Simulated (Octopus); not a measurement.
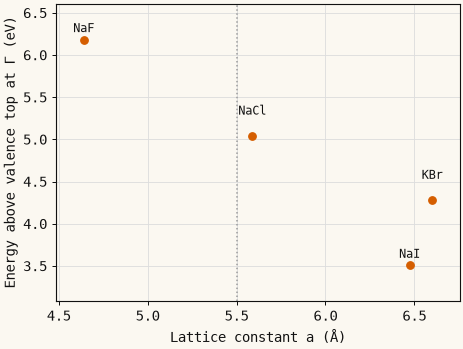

Lowest conduction level at Γ, counted from the valence-band top at Γ, for five rocksalt crystals against the lattice constant, each in its database cell. All by Octopus with PBEsol, without spin-orbit coupling, no moments; potentials: pseudodojo_pbesol (PseudoDojo 0.4, PBEsol).

```
compound  a (Å)    k mesh  Γ (eV)
     NaF  4.640  10×10×10    6.18
    NaCl  5.588     8×8×8    5.04
     NaI  6.473     7×7×7    3.51
     KBr  6.600     7×7×7    4.28
```

> LiBr (a = 5.501 Å, dotted line) is left out. Estimate its value at Γ.

A straight line through the other values at Γ gives 5.14 eV. The run gives 4.76 eV at Γ, so the line misses by 0.37 eV: a straight line in the lattice constant doesn't capture this level.

> Does the value at Γ follow the lattice constant?

Loosely: it tends to fall by about 1.1 eV per Å (correlation −0.93). More than one element changes from compound to compound, so size isn't the only cause. The lowest value is 3.51 eV (NaI) and the highest 6.18 eV (NaF).

LDA, GGA and most meta-GGA functionals understate gaps. Spin-orbit coupling is left out, which matters for I and Br. NaCl: the cell is a database's computed one. The cells aren't all at rest for this functional, so they lie at different pressures.

Cost: 5 timed runs behind this (PBEsol single point; inputs of 2 atoms) took 67 s to 4.9 min of wall time each (median 4 min), on one thread of various AMD EPYC, Arm Neoverse and Intel Xeon processors. Launch command: `OMP_NUM_THREADS=1 octopus > out.log`. The hosts were shared with other jobs.
